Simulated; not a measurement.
# Geometry relaxation of TiO

System: TiO (P-6m2, 2 atoms in the cell).
Method: DFT r2SCAN, scalar-relativistic, plane waves, PAW, no spin polarisation.

The structure derives from an entry of the Crystallography Open Database. Figures and captions count atoms from 1; the log counts them from 0 in places.

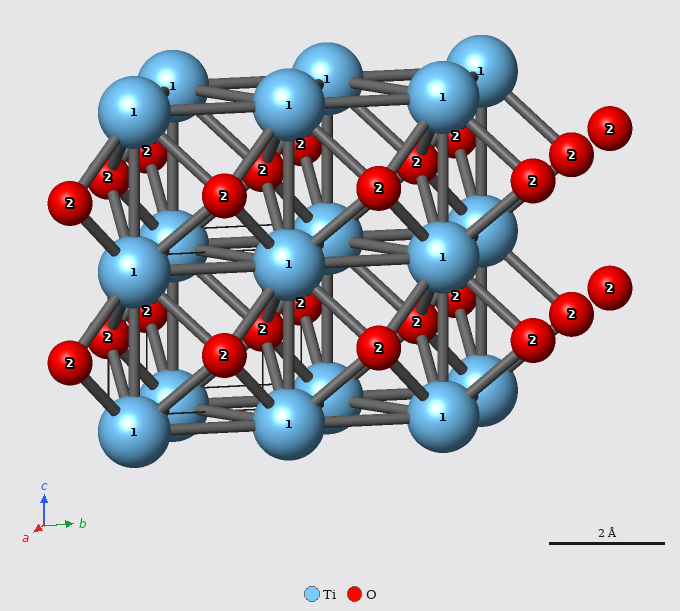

Figure 1. The starting structure (ball-and-stick view of the cell of the calculation, repeated 2 × 3 × 2, seen slightly off an axis; atoms are numbered from 1 in the order of the input).

Results in brief

| quantity | value |
| --- | --- |
| outcome | converged |
| space group (tolerance 0.01 Å) | P-6m2 (187) |
| electrons treated | 18 |
| free energy | −3075.8030 eV |
| Fermi energy | 17.298 eV |
| gap on the k-point mesh | none (metallic) |
| pressure | −0.02 GPa |
| final volume | 19.19 Å³ |
| largest force (length of the vector) at the end | under 0.001 eV/Å |
| final cell | a = 2.804 Å, b = 2.804 Å, c = 2.819 Å, α = 90.00°, β = 90.00°, γ = 120.00° |
| hardware | 1 thread of AMD EPYC (Zen 3), 189 GiB of memory available, shared host |
| wall time | 82 s |
| peak memory | 0.52 GiB |

The input
```yaml
crystal:
  lattice:
    - [2.8016567599, 0.0, 0.0]
    - [-1.4008283799, 2.4263059268, 0.0]
    - [0.0, 0.0, 2.8220964119]
  atoms:
    - { symbol: Ti, position: [0.6666666667, 0.3333333333, 0.0] }
    - { symbol: O, position: [0.0, 0.0, 0.5] }
basis:
  ecutwfc: 500
kpoints:
  mp_grid: { grid: [18, 18, 14] }
hamiltonian:
  xc: r2scan
scf:
  occupations: { method: gaussian, width: 0.1 }
output:
  forces: true
  stress: true
  eigenvalues: true
  write_density: true
  write_potential: true
  elf: true
  volumetric_format: npy
relax:
  adjacent_minimum: "off"
  f_tol: 0.005
  max_steps: 80
  cell: { stress_tol: 0.05 }
```

Command:
```bash
dft run input.yaml --threads 1 --pin off --max-ram 2560MiB --backend cpu --events-out ev --progress --plain --runs-dir out
```

What the program printed
```
Engine: dft, x86_64-unknown-linux-gnu
Pseudopotentials: kind: paw
Pseudopotential: Ti, paw, valence charge 12, recommended cutoff 500 eV (meta_gga), Ti.paw
Pseudopotential: O, paw, valence charge 6, recommended cutoff 500 eV (meta_gga), O.paw
Functional definition: r2SCAN
  parameter k0 = 0.174
  parameter k1 = 0.065
  parameter a1 = 4.9479
  exchange = r2scan_x(k0 = k0, k1 = k1, a1 = a1)
  correlation = r2scan_c
Crystal: 2 atoms, lattice volume = 19.184 Å³
Basis set: ecut = 500 eV, 479 PW (Γ), exchange–correlation on 96×96×96 points (64 copies of the dense FFT grid, shifted against one another)
Bands: 13, of which v1, the nominal top of the filled ones, is band 9 counted from 1 (8 counted from 0)
Symmetry: 12 space group operations
Space group: P-6m2 (ITA 187), of the structure as read, at distance tolerance 2.7e-5 Å
k-points: 296 of 4536 (time reversal used)
Non-local potential: Ti, projectors of the file, l = 0: 3, l = 1: 2, l = 2: 3, l = 3: 1
Non-local potential: O, projectors of the file, l = 0: 2, l = 1: 2, l = 2: 1
PAW form: soft (Blöchl's): semilocal exchange-correlation on the pseudo side does not see the compensation charge
PAW frozen core: Ti, regenerated for the run's functional (the file was generated under x = pbe(κ = 0.804, μ = 0.2195149727645171), c = pbe(β = 0.06672455060314922))
PAW frozen core: O, regenerated for the run's functional (the file was generated under x = pbe(κ = 0.804, μ = 0.2195149727645171), c = pbe(β = 0.06672455060314922))
PAW one-centre angular grid: Ti, 590 points (default); XC on 160 Gauss nodes
PAW one-centre angular grid: O, 302 points (default); XC on 160 Gauss nodes
Initial density: superposition of atomic densities (neutral atoms: chi_scale 0, normalization atom), corrected by the library's trained network
Initial wavefunctions: pseudopotential atomic-orbital guess
Functional: x = r2scan, c = r2scan; τ floored in thin density (d = 2e-4 eV/Å³)
SCF iter   1: F=—  HF=-3075.679293 eV  |F-HF|=—  |Δ(HF+E_count)|=         —  Δρ=2.35e-2  dr2=9.26e-2  dr2_τ=9.88e-2  ethr=1.77e-3  ⟨swp⟩=4.8  Hψ=19633  notcnv=0
preconditioner: auto → none  [metal: Δε(μ)=0.025 eV  Ē_g=11.760 eV  σ=0.100 eV  W_gap=0.14  n_scr=8 (ndim 8)  ℏωp=26.8 eV  f_vac=0.000  D(μ)=0.04/eV (n_scr^D=0)  sad-step TF]
SCF iter   2: F=—  HF=-3075.800709 eV  |F-HF|=—  |Δ(HF+E_count)|=   1.21e-1  Δρ=1.03e-2  dr2=1.31e-2  dr2_τ=1.57e-3  ethr=5.15e-4  ⟨swp⟩=2.7  Hψ=8926  notcnv=0
SCF iter   3: F=—  HF=-3075.802487 eV  |F-HF|=—  |Δ(HF+E_count)|=   1.78e-3  Δρ=3.20e-3  dr2=7.80e-4  dr2_τ=1.37e-4  ethr=7.28e-5  ⟨swp⟩=2.0  Hψ=4848  notcnv=0
SCF iter   4: F=—  HF=-3075.803004 eV  |F-HF|=—  |Δ(HF+E_count)|=   5.16e-4  Δρ=1.20e-3  dr2=2.34e-4  dr2_τ=2.00e-5  ethr=4.33e-6  ⟨swp⟩=2.0  Hψ=5342  notcnv=0
SCF iter   5: F=—  HF=-3075.802954 eV  |F-HF|=—  |Δ(HF+E_count)|=   5.01e-5  Δρ=2.28e-4  dr2=4.43e-6  dr2_τ=4.40e-7  ethr=1.30e-6  ⟨swp⟩=2.0  Hψ=4961  notcnv=0
SCF iter   6: F=—  HF=-3075.802957 eV  |F-HF|=—  |Δ(HF+E_count)|=   3.00e-6  Δρ=4.43e-5  dr2=2.97e-7  dr2_τ=1.36e-8  ethr=2.46e-8  ⟨swp⟩=2.4  Hψ=6235  notcnv=0
SCF iter   7: F=-3075.802957 eV  HF=-3075.802957 eV  |F-HF|=1.02e-8  |Δ(HF+E_count)|=   5.70e-8  Δρ=9.63e-6  dr2=1.57e-8  dr2_τ=6.16e-10  ethr=5.56e-10  ⟨swp⟩=8.8  Hψ=23468  notcnv=0
SCF 1 converged in 7 iterations: F = -3075.802957 eV  dr2 = 1.57e-8
  greatest PAW one-centre occupation: 1.003 electrons in one spin orbital (limit 2), on the Ti atom at site 0 (counted from 0), in its partial waves of l = 1
relax step   1: F+E_penalty+E_count = -3075.80295658 eV  Δ(F+E_penalty+E_count) = +0.000e0 eV  max|allowed force component| = 1.897e-16 eV/Å  Δτ_max = 0.0000 Å  P = -0.031 GPa  Ω = 19.184 Å³  (7 SCF iters, dr2 threshold 1.00e-7 eV, accepted)
Crystal: 2 atoms, lattice volume = 19.193 Å³
Initial density: handed on by an earlier stage of this run
Initial wavefunctions: those handed on with the density
iter 1 solved again at ethr=2.09e-7 eV; its pass at ethr=3.10e-3 eV (dr2=3.76e-5 eV) is discarded
SCF iter   1: F=—  HF=-3075.802963 eV  |F-HF|=—  |Δ(HF+E_count)|=         —  Δρ=5.02e-4  dr2=4.08e-5  dr2_τ=7.46e-5  ethr=2.09e-7  ⟨swp⟩=2.0  Hψ=22288  notcnv=0
preconditioner: auto → none  [metal: Δε(μ)=0.028 eV  Ē_g=11.435 eV  σ=0.100 eV  W_gap=0.16  n_scr=8 (ndim 8)  ℏωp=26.8 eV  f_vac=0.000  D(μ)=0.04/eV (n_scr^D=0)]
SCF iter   2: F=—  HF=-3075.802998 eV  |F-HF|=—  |Δ(HF+E_count)|=   3.49e-5  Δρ=1.87e-4  dr2=4.11e-6  dr2_τ=7.29e-7  ethr=2.09e-7  ⟨swp⟩=2.0  Hψ=6068  notcnv=0
SCF iter   3: F=—  HF=-3075.802999 eV  |F-HF|=—  |Δ(HF+E_count)|=   1.15e-6  Δρ=1.38e-4  dr2=2.76e-6  dr2_τ=3.71e-7  ethr=2.29e-8  ⟨swp⟩=2.9  Hψ=6466  notcnv=0
SCF iter   4: F=-3075.802999 eV  HF=-3075.802999 eV  |F-HF|=1.32e-7  |Δ(HF+E_count)|=   3.21e-7  Δρ=4.31e-5  dr2=9.65e-8  dr2_τ=2.21e-8  ethr=1.11e-9  ⟨swp⟩=6.6  Hψ=22112  notcnv=0
SCF 2 converged in 4 iterations: F = -3075.802999 eV  dr2 = 9.65e-8
relax step   2: F+E_penalty+E_count = -3075.80299902 eV  Δ(F+E_penalty+E_count) = -4.244e-5 eV  max|allowed force component| = 4.395e-17 eV/Å  Δτ_max = 0.0000 Å  P = -0.102 GPa  Ω = 19.193 Å³  energy of the carried Pulay correction = -5.574e-6 eV  (4 SCF iters, dr2 threshold 2.00e-7 eV, accepted)
Crystal: 2 atoms, lattice volume = 19.186 Å³
iter 1 solved again at ethr=2.11e-8 eV; its pass at ethr=3.10e-3 eV (dr2=3.80e-6 eV) is discarded
SCF iter   1: F=—  HF=-3075.803017 eV  |F-HF|=—  |Δ(HF+E_count)|=         —  Δρ=1.51e-4  dr2=4.11e-6  dr2_τ=9.95e-6  ethr=2.11e-8  ⟨swp⟩=2.0  Hψ=22261  notcnv=0
preconditioner: auto → none  [metal: Δε(μ)=0.030 eV  Ē_g=11.438 eV  σ=0.100 eV  W_gap=0.17  n_scr=8 (ndim 8)  ℏωp=26.8 eV  f_vac=0.000  D(μ)=0.04/eV (n_scr^D=0)]
SCF iter   2: F=—  HF=-3075.803022 eV  |F-HF|=—  |Δ(HF+E_count)|=   5.80e-6  Δρ=4.30e-5  dr2=2.98e-7  dr2_τ=5.42e-8  ethr=2.11e-8  ⟨swp⟩=2.0  Hψ=6074  notcnv=0
SCF iter   3: F=—  HF=-3075.803023 eV  |F-HF|=—  |Δ(HF+E_count)|=   3.02e-8  Δρ=3.49e-5  dr2=1.89e-7  dr2_τ=2.51e-8  ethr=7.88e-10  ⟨swp⟩=9.4  Hψ=24699  notcnv=0
SCF iter   4: F=-3075.803022 eV  HF=-3075.803022 eV  |F-HF|=3.25e-9  |Δ(HF+E_count)|=   3.23e-8  Δρ=9.56e-6  dr2=7.05e-9  dr2_τ=1.59e-9  ethr=7.88e-10  ⟨swp⟩=7.9  Hψ=19520  notcnv=0
SCF 3 converged in 4 iterations: F = -3075.803022 eV  dr2 = 7.05e-9
relax step   3: F+E_penalty+E_count = -3075.80302250 eV  Δ(F+E_penalty+E_count) = -2.348e-5 eV  max|allowed force component| = 7.401e-17 eV/Å  Δτ_max = 0.0000 Å  P = -0.023 GPa  Ω = 19.186 Å³  energy of the carried Pulay correction = +1.959e-7 eV  (4 SCF iters, dr2 threshold 1.42e-7 eV, accepted)
Initial wavefunctions: pseudopotential atomic-orbital guess (no wavefunctions were taken with the density)
iter 1 solved again at ethr=1.42e-9 eV; its pass at ethr=3.10e-3 eV (dr2=2.55e-7 eV) is discarded
SCF iter   1: F=—  HF=-3075.803022 eV  |F-HF|=—  |Δ(HF+E_count)|=         —  Δρ=1.09e-5  dr2=7.50e-9  dr2_τ=5.93e-9  ethr=1.42e-9  ⟨swp⟩=3.2  Hψ=29880  notcnv=0
preconditioner: auto → none  [metal: Δε(μ)=0.032 eV  Ē_g=11.438 eV  σ=0.100 eV  W_gap=0.18  n_scr=8 (ndim 8)  ℏωp=26.8 eV  f_vac=0.000  D(μ)=0.04/eV (n_scr^D=0)]
SCF iter   2: F=—  HF=-3075.803022 eV  |F-HF|=—  |Δ(HF+E_count)|=   5.14e-9  Δρ=6.16e-6  dr2=3.09e-9  dr2_τ=5.88e-10  ethr=4.17e-11  ⟨swp⟩=2.0  Hψ=5185  notcnv=0
SCF iter   3: F=—  HF=-3075.803022 eV  |F-HF|=—  |Δ(HF+E_count)|=   1.38e-9  Δρ=3.85e-6  dr2=1.75e-9  dr2_τ=3.06e-10  ethr=1.72e-11  ⟨swp⟩=2.0  Hψ=5336  notcnv=0
SCF iter   4: F=-3075.803022 eV  HF=-3075.803022 eV  |F-HF|=1.41e-11  |Δ(HF+E_count)|=  1.42e-10  Δρ=3.56e-7  dr2=6.99e-12  dr2_τ=1.65e-12  ethr=1.00e-12  ⟨swp⟩=4.6  Hψ=18208  notcnv=0
SCF 4 converged in 4 iterations: F = -3075.803022 eV  dr2 = 6.99e-12
relax step   4: F+E_penalty+E_count = -3075.80302183 eV  Δ(F+E_penalty+E_count) = +6.653e-7 eV  max|allowed force component| = 1.475e-17 eV/Å  Δτ_max = 0.0000 Å  P = -0.023 GPa  Ω = 19.186 Å³  stress off target by 3.14e-2 GPa  SCF on the basis re-selected at this cell (its energy is not comparable with the rows above)  (4 SCF iters)
```

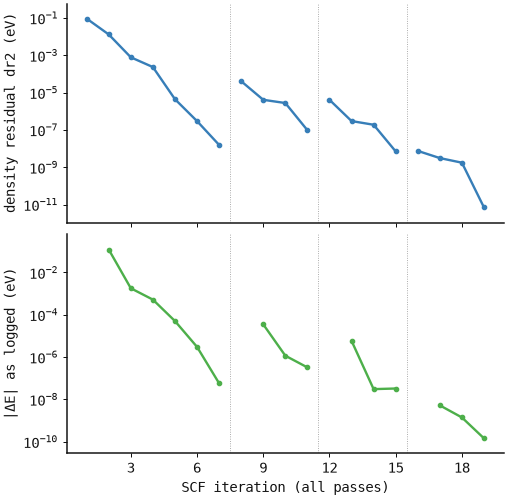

Figure 2. Convergence of the self-consistent field: density residual dr2 and size of the energy change against the SCF iteration. The dotted lines part the SCF passes of the relaxation: geometry steps, rejected trials and re-solves on a re-selected basis. The passes take 7, 4, 4 and 4 iterations.

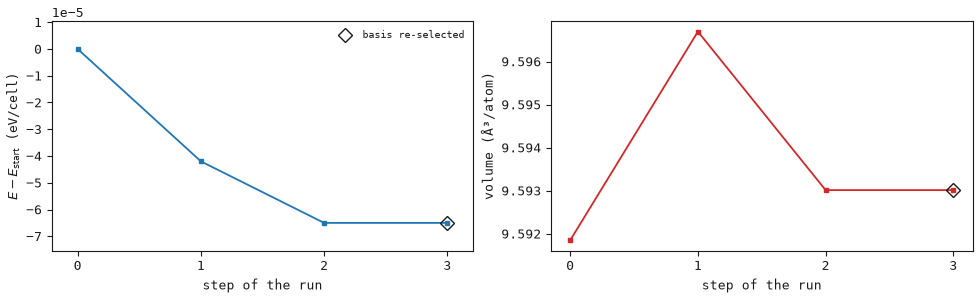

Figure 3. Progress of the relaxation, step by step (the first geometry is step 0 here and step 1 in the log). After 2 geometry steps the energy has fallen by 0.1 meV per cell of the calculation. All forces vanish by symmetry, so only the cell relaxes. Pressure: −0.03 GPa at the start and −0.02 GPa at the end. No atom moves by more than 0.005 Å relative to the cell. The space group stays P-6m2 (No. 187). A last SCF at the same geometry on a re-selected plane-wave basis shifts the energy by next to nothing (0.0 meV per cell of the calculation).

```
basis re-selected at this cell: Δ(F+E_penalty+E_count) = +6.653e-7 eV, ΔP = -0.000 GPa vs the last step (what re-selecting the basis moved, of the pressure what is left beyond the Pulay correction that the steps carried, after the strain that the cell walked since its last selection, with what the two solves' SCF thresholds leave and, on support functions, any second-order correction that the steps lacked; it is no measure of the basis error at this ecutwfc). This SCF's stress stands 3.14e-2 GPa from its target on what of the cell is left free (relax.cell.stress_tol is 5.00e-2 GPa) and its largest allowed force component is 1.47e-17 eV/Å (relax.f_tol is 5.00e-3 eV/Å): within both
SCF converged after 4 iterations
Free energy (F): -3075.803022 eV
Harris-Foulkes:  -3075.803022 eV  (|F-HF|=1.41e-11)
Internal energy: -3075.802832 eV  (E = F + TS)
E sigma→0 (E₀):  -3075.802927 eV
Entropy (-TS):   -0.000190 eV (-0.095 meV/atom)
Fermi energy:    17.297950 eV
--- Per-component energies (eV) ---
  E_band       = -113.164749
  E_kinetic    = 454.011591
  E_local      = -897.054246  (includes V_loc(G=0)·N_el)
  E_nonlocal   = 55.120542
  E_hartree    = 359.046651
  E_xc         = -168.422931
  E_vxc        = -241.100581  (∫ρ·V_xc dr)
  E_paw        = -1217.405561  (= ΣΔE_a)
  E_vpaw       = -217.992337  (= ΣTr[D̂ρ^β])
  E_aug_tail   = 0.001186  (compensation charges beyond the density's cutoff)
  E_vtau       = 15.755793  (kinetic-family band-sum trace: ∫τ·v_τ [+ j·A + Jᵃ·Aᵃ] dr)
  E_ewald      = -1660.814666
  E_core_change = -0.285398  (= ΣΔE_core)
  E_smearing   = -0.000190  (= −TS)
  E_closure    = -0.000000  (closes the sum)
  Σ components = -3075.803022   (vs F -3075.803022, Δ=0.00e0)
--- Forces (eV/Å), atoms counted from 1 ---
  atom   1  Ti     0.00000000    -0.00000000     0.00000000
  atom   2  O      0.00000000     0.00000000     0.00000000
  max |Σ_I F_I| component: 2.95e-17 eV/Å
--- Stress (GPa, compression-positive) ---
       -0.018955       0.000000       0.000000
        0.000000      -0.018955       0.000000
        0.000000       0.000000      -0.031388
  P = ⅓ Tr σ = -0.0231 GPa (-0.231 kbar)
--- Band table (eV; the first three rows and the last of 296) ---
  k-point 0: bands = ["-42.9235", "-18.0241", "-17.6868", "-17.6868", "-6.0396", "11.2412", "11.2412", "11.4276", "14.1445", "18.9848", "18.9848", "19.2788", "19.6532"]
  k-point 1: bands = ["-42.9200", "-18.0622", "-17.6842", "-17.6842", "-5.9789", "11.0910", "11.2608", "11.2608", "14.4404", "18.7594", "18.7594", "19.4493", "19.7895"]
  k-point 2: bands = ["-42.9101", "-18.1677", "-17.6771", "-17.6771", "-5.8081", "10.3484", "11.3155", "11.3155", "15.0901", "18.3524", "18.3524", "19.9308", "19.9437"]
  k-point 295: bands = ["-42.7034", "-18.3943", "-18.1901", "-18.1477", "-4.8559", "8.1902", "9.0687", "10.5778", "16.7922", "19.4481", "19.9397", "20.7896", "21.3544"]
--- Relaxed structure (3 steps of the walk, 3 accepted, 1 SCFs on fresh bases) ---
  F+E_penalty+E_count = -3075.80302183 eV   max|allowed force component| = 1.475e-17 eV/Å   (the final SCF, on the basis selected at the relaxed cell)
  cell:  # Å, volume = 19.1860 Å³
    - [2.803555991909702, -2.8887127742648323e-11, 0.0]
    - [-1.401777995929834, 2.4279507099403257, 0.0]
    - [0.0, 0.0, 2.8186160500597732]
  atoms:
    - { symbol: Ti, position: [0.6666666666666665, 0.33333333333333326, 0.0] }
    - { symbol: O, position: [-2.775557561562891e-17, -7.011638963988645e-34, 0.49999999999999994] }
```

Trajectory as extended XYZ (Å, eV, eV/Å), 4 frames, from step=1 to step=4
```
2
Lattice="2.8017 0.0000 0.0000 -1.4008 2.4263 0.0000 0.0000 0.0000 2.8221" Properties=species:S:1:pos:R:3:forces:R:3 step=1 energy=-3075.80296 pressure_GPa=-0.03
Ti    1.4008    0.8088    0.0000    0.0000   0.0000   0.0000
O     0.0000    0.0000    1.4110    0.0000   0.0000   0.0000
2
Lattice="2.8048 0.0000 0.0000 -1.4024 2.4290 0.0000 0.0000 0.0000 2.8172" Properties=species:S:1:pos:R:3:forces:R:3 step=2 energy=-3075.80300 pressure_GPa=-0.10
Ti    1.4024    0.8097    0.0000    0.0000   0.0000   0.0000
O     0.0000    0.0000    1.4086    0.0000   0.0000   0.0000
2
Lattice="2.8036 0.0000 0.0000 -1.4018 2.4280 0.0000 0.0000 0.0000 2.8186" Properties=species:S:1:pos:R:3:forces:R:3 step=3 energy=-3075.80302 pressure_GPa=-0.02
Ti    1.4018    0.8093    0.0000    0.0000   0.0000   0.0000
O     0.0000    0.0000    1.4093    0.0000   0.0000   0.0000
2
Lattice="2.8036 0.0000 0.0000 -1.4018 2.4280 0.0000 0.0000 0.0000 2.8186" Properties=species:S:1:pos:R:3:forces:R:3 step=4 energy=-3075.80302 pressure_GPa=-0.02
Ti    1.4018    0.8093    0.0000    0.0000   0.0000   0.0000
O     0.0000    0.0000    1.4093    0.0000   0.0000   0.0000
```

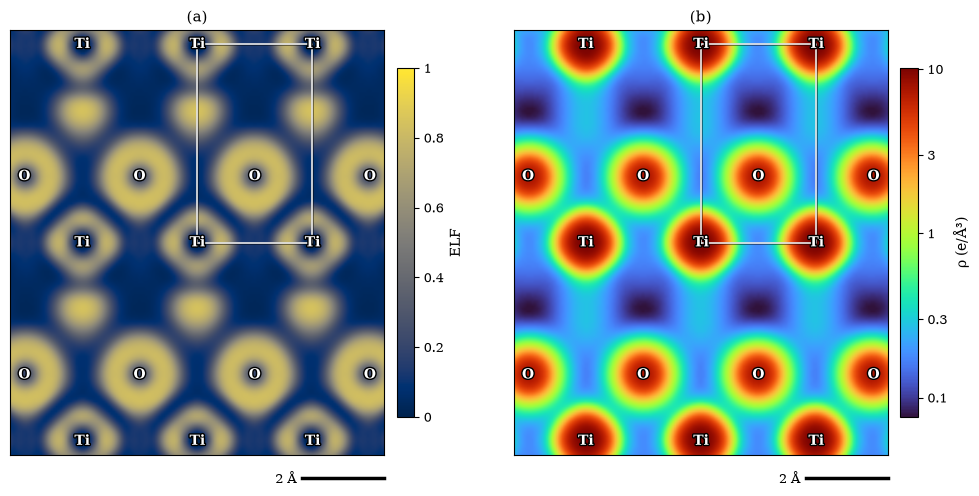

Figure 4. (a) electron localisation function; (b) valence charge density (pseudo) on the (110) plane of the conventional cell. The section cuts through Ti and O sites. Ti–O (2.15 Å): ρ at the midpoint is about 0.41 e/Å³; the ELF is about 0.10 at the midpoint (no shared pair; the contact is polar). Ti–Ti (2.82 Å): the density is about 0.18 e/Å³ at the midpoint; the ELF is about 0.10 at the midpoint (no shared electron pair). Away from the nuclei the density in this plane falls to 0.08 e/Å³ at its lowest. The strong features right at Ti lie inside the PAW spheres (semicore, d or f shells) and say nothing about bonding. In a PAW calculation such maps are meaningful between the atoms, not at the nuclei.

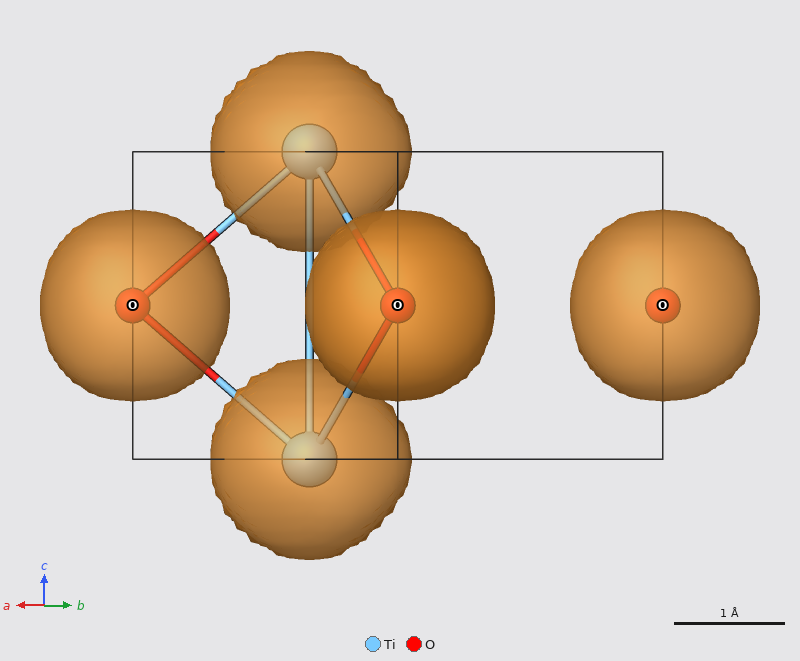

Figure 5. Isosurface of the valence electron density at 0.6 e/Å³ (orange), seen along [110]. Sticks mark near contacts. The outline is the cell set on symmetry axes. At this value the density breaks into separate islands; it holds about 80 % of the electrons treated as valence (semicore included). It is pinched off along the Ti–O (2.15 Å) and Ti–Ti (2.80 Å) contacts. On the grid the lowest density along these lines, outside the cores, is 0.41 e/Å³ (Ti–O, 2.15 Å) and 0.23 e/Å³ (Ti–Ti, 2.80 Å).
